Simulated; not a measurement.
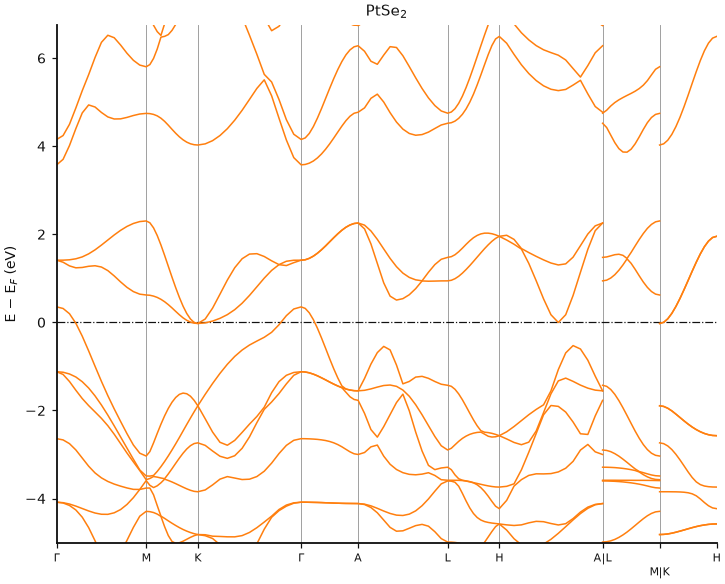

Band structure. Energies are counted from the Fermi level.

This input was run:

```yaml
crystal:
  lattice:
    - [3.724, 0.0, 0.0]
    - [-1.862, 3.2250786037, 0.0]
    - [0.0, 0.0, 5.062]
  atoms:
    - { symbol: Pt, position: [0.0, 0.0, 0.0] }
    - { symbol: Se, position: [0.6666666667, 0.3333333333, 0.75] }
    - { symbol: Se, position: [0.3333333333, 0.6666666667, 0.25] }
hamiltonian:
  xc: { exchange: b88, correlation: pbe }
  pseudopotentials: { kind: paw }
kpoints:
  mp_grid: { grid: [8, 8, 5] }
  band_path:
    path:
      - [[0.0, 0.0, 0.0], [0.5, 0.0, 0.0], [0.3333333333, 0.3333333333, 0.0], [0.0, 0.0, 0.0], [0.0, 0.0, 0.5], [0.5, 0.0, 0.5], [0.3333333333, 0.3333333333, 0.5], [0.0, 0.0, 0.5]]
      - [[0.5, 0.0, 0.5], [0.5, 0.0, 0.0]]
      - [[0.3333333333, 0.3333333333, 0.0], [0.3333333333, 0.3333333333, 0.5]]
    npoints: 14
scf:
  occupations: { method: fermi_dirac, width: 0.05 }
  n_extra_bands: 7
output:
  forces: true
  stress: true
  eigenvalues: true
  fatbands: false
  write_density: true
  write_potential: true
  elf: true
  volumetric_format: npy
```

System: CdI2-type PtSe2, space group P-3m1, 3 atoms in the cell.

Method: BPBE, built-in PAW, no spin polarisation, no spin-orbit coupling, 8×8×5 k mesh, 420 eV cutoff, Fermi-Dirac smearing of 0.05 eV.

Metal, semiconductor or insulator?

A metal: bands cross the Fermi level along this path.

Which levels at H lie nearest to the Fermi level?

At H the nearest levels lie 2.57 eV below and 1.95 eV above the Fermi level.

Spin-orbit coupling is left out, which matters for Pt and Se. The bands overlap only a little at an even electron count, and semilocal functionals can close small gaps, so the real material need not be a metal. The PAW data sets were made with another functional. The cell is at 7 GPa in this functional. Bands are joined in order of energy, so crossings between the computed points show as kinks or gaps.

The BPBE band structure behind this (3 atoms in its input) took 4.8 s of wall time on 2 threads of Arm Neoverse V1, with a peak memory of 0.41 GiB. Launch command: `dft run input.yaml --threads 2 --pin off --max-ram 5120MiB --backend cpu --events-out ev --progress --plain --runs-dir out`. The host was shared with other jobs. The program was a development build.
